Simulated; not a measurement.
## Sr$_{2}$Ti$_{3}$O$_{8}$: a failed or faulty run and its cure

System: Sr$_{2}$Ti$_{3}$O$_{8}$ (slab, 26 atoms in the cell).
Method of run 1: DFT PBEsol, scalar-relativistic, plane waves, PAW, no spin polarisation.

The structure derives from an entry of the Crystallography Open Database. The run did not end well. Text and figures count atoms from 1; the logs count them from 0 in places.

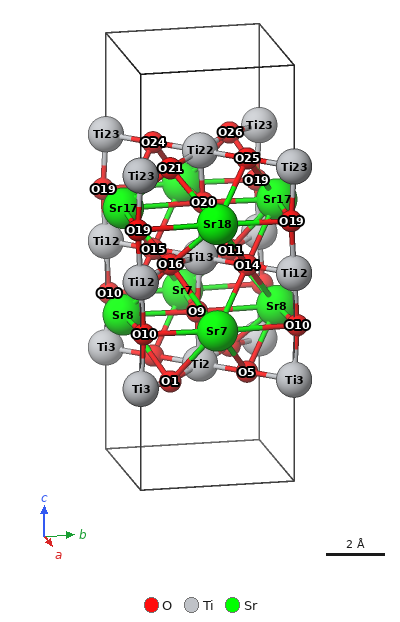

**Figure 1.** The structure as given in the input (ball-and-stick view of the cell of the calculation, with the vacuum cut short, seen slightly off an axis; atoms are numbered from 1 in the order of the input). An atom can appear more than once, as a periodic image.

### The input, run 1
```yaml
crystal:
  lattice:
    - [5.5043380451, 0.0, 0.0]
    - [0.0344432879, 5.5042302799, 0.0]
    - [0.0, 0.0, 23.1424098445]
  atoms:
    - { symbol: O, position: [0.75, 0.25, 0.3240803378] }
    - { symbol: Ti, position: [0.5, 0.5, 0.3323442488] }
    - { symbol: Ti, position: [0.0, 0.0, 0.3323442488] }
    - { symbol: O, position: [0.25, 0.25, 0.3323442488] }
    - { symbol: O, position: [0.75, 0.75, 0.3323442488] }
    - { symbol: O, position: [0.25, 0.75, 0.3406081599] }
    - { symbol: Sr, position: [0.0, 0.5, 0.4161721244] }
    - { symbol: Sr, position: [0.5, 0.0, 0.4161721244] }
    - { symbol: O, position: [0.5246454743, 0.4753545257, 0.4161721244] }
    - { symbol: O, position: [0.9753545257, 0.0246454743, 0.4161721244] }
    - { symbol: O, position: [0.25, 0.75, 0.491736089] }
    - { symbol: Ti, position: [0.0, 0.0, 0.5] }
    - { symbol: Ti, position: [0.5, 0.5, 0.5] }
    - { symbol: O, position: [0.75, 0.75, 0.5] }
    - { symbol: O, position: [0.25, 0.25, 0.5] }
    - { symbol: O, position: [0.75, 0.25, 0.508263911] }
    - { symbol: Sr, position: [0.5, 0.0, 0.5838278756] }
    - { symbol: Sr, position: [0.0, 0.5, 0.5838278756] }
    - { symbol: O, position: [0.0246454743, 0.9753545257, 0.5838278756] }
    - { symbol: O, position: [0.4753545257, 0.5246454743, 0.5838278756] }
    - { symbol: O, position: [0.75, 0.25, 0.6593918401] }
    - { symbol: Ti, position: [0.5, 0.5, 0.6676557512] }
    - { symbol: Ti, position: [0.0, 0.0, 0.6676557512] }
    - { symbol: O, position: [0.25, 0.25, 0.6676557512] }
    - { symbol: O, position: [0.75, 0.75, 0.6676557512] }
    - { symbol: O, position: [0.25, 0.75, 0.6759196622] }
basis:
  ecutwfc: 420
kpoints:
  mp_grid: { grid: [5, 5, 1] }
hamiltonian:
  xc: pbesol
scf:
  occupations: { method: gaussian, width: 0.05 }
  max_iter: 5
output:
  forces: true
  stress: true
  eigenvalues: true
efield:
  axis: 3
  dipole_correction: true
  ramp_width: 0.04
```

Launched with:
```bash
dft run input.yaml --threads 4 --pin off --max-ram 10240MiB --backend cpu --events-out ev --progress --plain --runs-dir out
```

Hardware: 4 threads of Intel Xeon (Granite Rapids), 32 GiB of memory available, shared host.

### Output, shortened to warnings, some set-up lines, iterations and results (run 1)
```
Error: did not converge after 5 iterations: dr2 = 6.09e-4 (threshold 1.00e-7), under the density mixer `msr1`, which `scf.mixing.algorithm: auto` chose by the deck's other keys (type `scf.mixing.algorithm: msr1` to keep it); raise `scf.max_iter`, which need not help a stalled SCF, or adjust the mixing (`scf.mixing`) or, under a smearing, its width (`scf.occupations.width`, in either direction: …
Basis set: ecut = 420 eV, 13649 PW (Γ), exchange–correlation on 80×80×320 points (8 copies of the dense FFT grid, shifted against one another)
Symmetry: 4 space group operations
k-points: 9 of 25
Initial density: superposition of atomic densities (neutral atoms: chi_scale 0, normalization atom), corrected by the library's trained network
[...]
SCF iter   1: F=—  HF=-37823.958680 eV  |F-HF|=—  |Δ(HF+E_count)|=         —  Δρ=1.09e-2  dr2=7.22e-1  ethr=1.77e-3  p=0.000 e·Å  D=2.63e-13 V/Å  ΔV_dip=-0.00 eV  …
SCF iter   2: F=—  HF=-37823.868894 eV  |F-HF|=—  |Δ(HF+E_count)|=   8.98e-2  Δρ=7.29e-3  dr2=3.99e-1  ethr=3.47e-4  p=0.000 e·Å  D=2.73e-6 V/Å  ΔV_dip=-0.00 eV  …
SCF iter   3: F=—  HF=-37823.802875 eV  |F-HF|=—  |Δ(HF+E_count)|=   6.60e-2  Δρ=1.59e-3  dr2=1.96e-2  ethr=1.92e-4  p=0.000 e·Å  D=2.13e-6 V/Å  ΔV_dip=-0.00 eV  …
SCF iter   4: F=—  HF=-37823.800267 eV  |F-HF|=—  |Δ(HF+E_count)|=   2.61e-3  Δρ=6.58e-4  dr2=3.08e-3  ethr=9.41e-6  p=0.000 e·Å  D=8.54e-7 V/Å  ΔV_dip=-0.00 eV  …
SCF iter   5: F=—  HF=-37823.800144 eV  |F-HF|=—  |Δ(HF+E_count)|=   1.23e-4  Δρ=3.36e-4  dr2=6.09e-4  ethr=1.48e-6  p=0.000 e·Å  D=4.58e-7 V/Å  ΔV_dip=-0.00 eV  …
Error: did not converge after 5 iterations: dr2 = 6.09e-4 (threshold 1.00e-7), under the density mixer `msr1`, which `scf.mixing.algorithm: auto` chose by the deck's other keys (type `scf.mixing.algorithm: msr1` to keep it); raise `scf.max_iter`, which need not help a stalled SCF, or adjust the …
```

> What should be changed in this input?

The run did not converge: “did not converge after 5 iterations: dr2 = 6.09e-4 (threshold 1.00e-7), under the density mixer `msr1`, which `scf.mixing.algorithm: auto` chose by the deck's other keys (type `scf.mixing.algorithm: msr1` to keep it) …” Its last values aren't those of a finished run. Likely cause: The residual was still falling when the limit of 5 iterations cut the run off.

A run of the same system that converges differs from this input as follows (lines with − go, lines with + come):
```diff
-  max_iter: 5
+  n_extra_bands: 30
```

### Output, shortened to warnings, some set-up lines, iterations and results (run 2)
```
Basis set: ecut = 420 eV, 13649 PW (Γ), exchange–correlation on 80×80×320 points (8 copies of the dense FFT grid, shifted against one another)
Symmetry: 4 space group operations
k-points: 9 of 25
Initial density: superposition of atomic densities (neutral atoms: chi_scale 0, normalization atom), corrected by the library's trained network
[...]
SCF iter   1: F=—  HF=-37823.959684 eV  |F-HF|=—  |Δ(HF+E_count)|=         —  Δρ=1.09e-2  dr2=7.25e-1  ethr=1.77e-3  p=0.000 e·Å  D=2.63e-13 V/Å  ΔV_dip=-0.00 eV  …
SCF iter   2: F=—  HF=-37823.871190 eV  |F-HF|=—  |Δ(HF+E_count)|=   8.85e-2  Δρ=7.42e-3  dr2=4.12e-1  ethr=3.48e-4  p=0.000 e·Å  D=4.12e-6 V/Å  ΔV_dip=-0.00 eV  …
SCF iter   3: F=—  HF=-37823.803081 eV  |F-HF|=—  |Δ(HF+E_count)|=   6.81e-2  Δρ=1.60e-3  dr2=1.92e-2  ethr=1.98e-4  p=0.000 e·Å  D=1.92e-6 V/Å  ΔV_dip=-0.00 eV  …
SCF iter   4: F=—  HF=-37823.800608 eV  |F-HF|=—  |Δ(HF+E_count)|=   2.47e-3  Δρ=6.60e-4  dr2=3.08e-3  ethr=9.22e-6  p=-0.000 e·Å  D=-1.37e-7 V/Å  ΔV_dip=0.00 eV  …
SCF iter   5: F=—  HF=-37823.800504 eV  |F-HF|=—  |Δ(HF+E_count)|=   1.03e-4  Δρ=3.52e-4  dr2=6.98e-4  ethr=1.48e-6  p=-0.000 e·Å  D=-1.07e-7 V/Å  ΔV_dip=0.00 eV  …
SCF iter   6: F=—  HF=-37823.800577 eV  |F-HF|=—  |Δ(HF+E_count)|=   7.26e-5  Δρ=9.40e-5  dr2=6.00e-5  ethr=3.36e-7  p=0.000 e·Å  D=5.36e-7 V/Å  ΔV_dip=-0.00 eV  …
SCF iter   7: F=—  HF=-37823.800237 eV  |F-HF|=—  |Δ(HF+E_count)|=   3.40e-4  Δρ=3.76e-5  dr2=8.05e-6  ethr=2.88e-8  p=0.000 e·Å  D=2.05e-7 V/Å  ΔV_dip=-0.00 eV  …
SCF iter   8: F=—  HF=-37823.800242 eV  |F-HF|=—  |Δ(HF+E_count)|=   5.02e-6  Δρ=2.22e-5  dr2=3.21e-6  ethr=3.87e-9  p=-0.000 e·Å  D=-1.16e-8 V/Å  ΔV_dip=0.00 eV  …
SCF iter   9: F=—  HF=-37823.800242 eV  |F-HF|=—  |Δ(HF+E_count)|=   6.92e-7  Δρ=7.44e-6  dr2=4.02e-7  ethr=1.54e-9  p=0.000 e·Å  D=2.36e-8 V/Å  ΔV_dip=-0.00 eV  …
SCF iter  10: F=—  HF=-37823.800242 eV  |F-HF|=—  |Δ(HF+E_count)|=   1.57e-7  Δρ=3.62e-6  dr2=1.03e-7  ethr=4.81e-11  p=0.000 e·Å  D=8.44e-8 V/Å  ΔV_dip=-0.00 eV  …
SCF iter  11: F=-37823.800242 eV  HF=-37823.800242 eV  |F-HF|=1.03e-8  |Δ(HF+E_count)|=   1.00e-8  Δρ=1.99e-6  dr2=3.00e-8  ethr=4.81e-11  p=-0.000 e·Å  D=-9.18e-9 V/Å  …
SCF 1 converged in 11 iterations: F = -37823.800242 eV  dr2 = 3.00e-8
SCF converged after 11 iterations
Free energy (F): -37823.800242 eV
Harris-Foulkes:  -37823.800242 eV  (|F-HF|=1.03e-8)
Internal energy: -37823.800242 eV  (E = F + TS)
E sigma→0 (E₀):  -37823.800242 eV
Fermi energy:    2.173960 eV
Dipole field:    D = 0.000000 V/Å  (p = 0.000001 e·Å, saw-weighted, corrected)
Work function:   Φ+ = 4.2566 eV   Φ− = 4.2566 eV
Levels:          The Fermi level and band energies are counted from a zero that moves with the ramp; work functions are not
--- Per-component energies (eV) ---
  E_band       = -2998.507121
  E_kinetic    = 5403.382356
  E_local      = -174900.405153  (includes V_loc(G=0)·N_el)
  E_nonlocal   = 1609.200056
  E_hartree    = 84752.238198
  E_xc         = -2441.595467
  E_vxc        = -2882.996637  (∫ρ·V_xc dr)
  E_paw        = -19131.604258  (= ΣΔE_a)
  E_vpaw       = -1732.169259  (= ΣTr[D̂ρ^β])
  E_aug_tail   = 0.039856  (compensation charges beyond the density's cutoff)
  E_efield     = 0.000000  (sawtooth field / dipole correction)
  E_vefield    = 0.000000  (∫n·V_field dr)
  E_ewald      = 66883.005868
  E_core_change = 1.938302  (= ΣΔE_core)
  E_smearing   = -0.000000  (= −TS)
  E_closure    = 0.000000  (closes the sum)
  Σ components = -37823.800242   (vs F -37823.800242, Δ=0.00e0)
--- Forces (eV/Å), atoms counted from 1 ---
  atom   1  O      0.00000000    -0.00000000    -0.14179799
  atom   2  Ti     0.59979327    -0.60355828     2.03199028
  atom   3  Ti    -0.59979327     0.60355828     2.03199028
  atom   4  O      0.00000000    -0.00000000    -0.25650813
  atom   5  O     -0.00000000    -0.00000000    -0.25650813
  atom   6  O     -0.00000000    -0.00000000    -0.48532607
  atom   7  Sr    -0.01186999    -0.01179595    -0.69280946
  atom   8  Sr     0.01186999     0.01179595    -0.69280946
  atom   9  O     -0.07857944     0.07907270    -0.77719508
  atom  10  O      0.07857944    -0.07907270    -0.77719508
  atom  11  O      0.00000000     0.00000000     0.05044142
  atom  12  Ti     0.00000001    -0.00000001     0.00000051
  atom  13  Ti    -0.00000001     0.00000001     0.00000051
  atom  14  O      0.00000000     0.00000000    -0.00000010
  atom  15  O      0.00000000    -0.00000000    -0.00000010
  atom  16  O      0.00000000    -0.00000000    -0.05044159
  atom  17  Sr    -0.01187007    -0.01179602     0.69280988
  atom  18  Sr     0.01187007     0.01179602     0.69280988
  atom  19  O     -0.07857940     0.07907265     0.77719396
  atom  20  O      0.07857940    -0.07907265     0.77719396
  atom  21  O      0.00000000     0.00000000     0.48532557
  atom  22  Ti    -0.59979324     0.60355826    -2.03198996
  atom  23  Ti     0.59979324    -0.60355826    -2.03198996
  atom  24  O      0.00000000     0.00000000     0.25650771
[...]
```

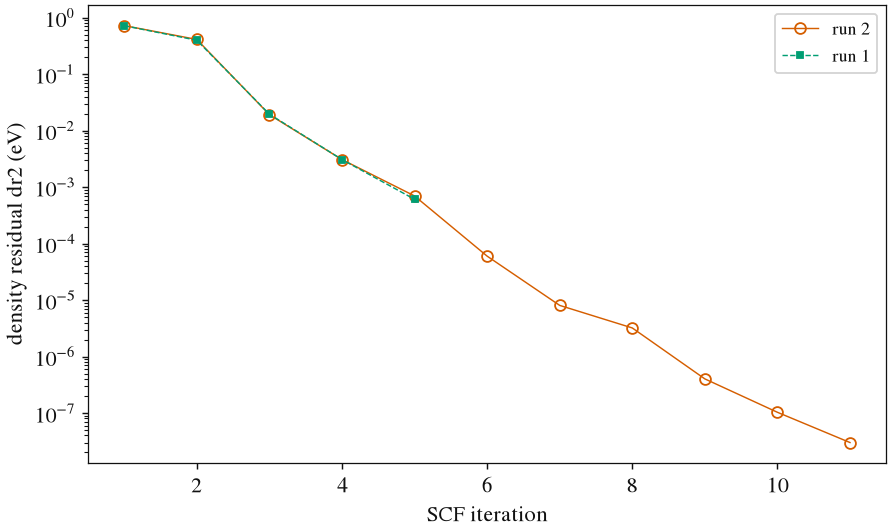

**Figure 2.** Convergence of the two runs: density residual dr2 against the SCF iteration. Run 2 takes 11 iterations in all, and run 1 stops after 5.

### The two runs side by side

| quantity | run 1 | run 2 |
| --- | --- | --- |
| outcome | not converged | converged |
| free energy per atom (eV) | – | −1454.7615 |
| gap on the mesh (eV) | – | 1.03 |
| work function (eV) | – | 4.26 |
| largest force (eV/Å) | – | 2.203 |
| SCF iterations | – | 11 |
| irreducible k-points | – | 9 |
| plane waves at Γ | – | 13649 |
| wall time (shared host) | 15 s | 20 s |
